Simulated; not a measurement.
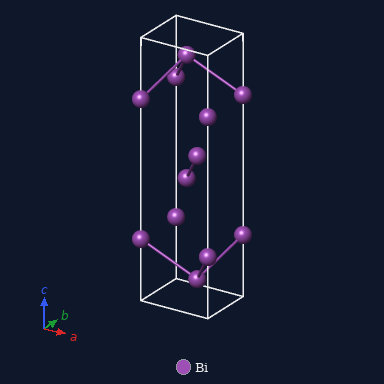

System: Bi, space group R-3m (No. 166). The picture shows the conventional cell.

Starting cell:
```xyz
2
Lattice="2.2675 1.3091 3.9380 -2.2675 1.3091 3.9380 0.0000 -2.6183 3.9380" Properties=species:S:1:pos:R:3 pbc="T T T"
Bi    0.0000    0.0000    9.0495
Bi    0.0000    0.0000    2.7645
```

Method: all-electron LAPW DFT, no spin polarisation; energies at scaled volumes of the given cell, shape and fractions fixed, counted from the fit's minimum, third-order Birch-Murnaghan fit. Level: PBEsol.

k mesh 7×7×7; occupations Fermi–Dirac; smearing width 0.05 eV; potentials all electron LAPW, scalar relativistic; program settings basis error eV/atom 0.001.

Predict the energy and pressure against volume. The volume takes the values 32.97, 33.67, 34.37, 35.07, 35.77, 36.47, 37.17 Å³/atom.

A third-order Birch–Murnaghan fit gives V0 = 34.83 Å³/atom, B0 = 49.8 GPa and B′ = 4.7. The energy is 17.26 meV/atom at volume 32.97 Å³/atom and 21.65 meV/atom at 37.17 Å³/atom; the lowest computed point is at volume 35.07 Å³/atom (0.24 meV/atom), in a single well. The pressure falls from 3.12 GPa at volume 32.97 Å³/atom to −2.78 GPa at 37.17 Å³/atom, and changes sign near 34.84 Å³/atom.

| volume (Å³/atom) | energy (meV/atom) | pressure (GPa) |
| --- | --- | --- |
| 32.97 | 17.26 | 3.12 |
| 33.67 | 6.48 | 1.83 |
| 34.37 | 0.97 | 0.69 |
| 35.07 | 0.24 | −0.33 |
| 35.77 | 3.75 | −1.24 |
| 36.47 | 11.01 | −2.06 |
| 37.17 | 21.65 | −2.78 |

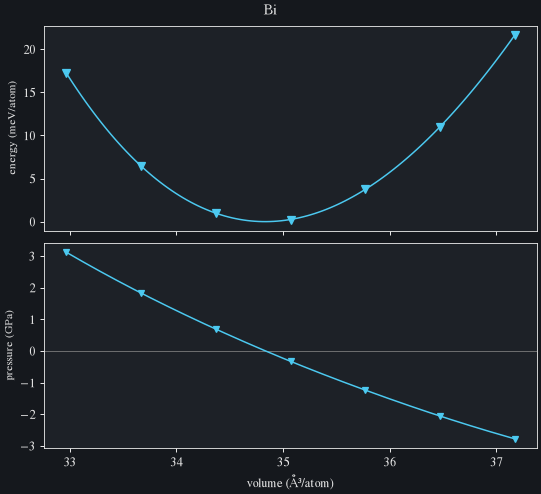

Keep in mind: spin-orbit coupling left out, heavy elements; the atomic fractions, and in a volume scan the shape, are frozen while scaling, which makes layered, chain and framework solids too stiff.

Run time: the PBEsol equation of state behind this (2 atoms in its input) needed 50 s of wall time on one thread of AMD EPYC 9R45 (Zen 5). The host was shared, and the program was a development build.
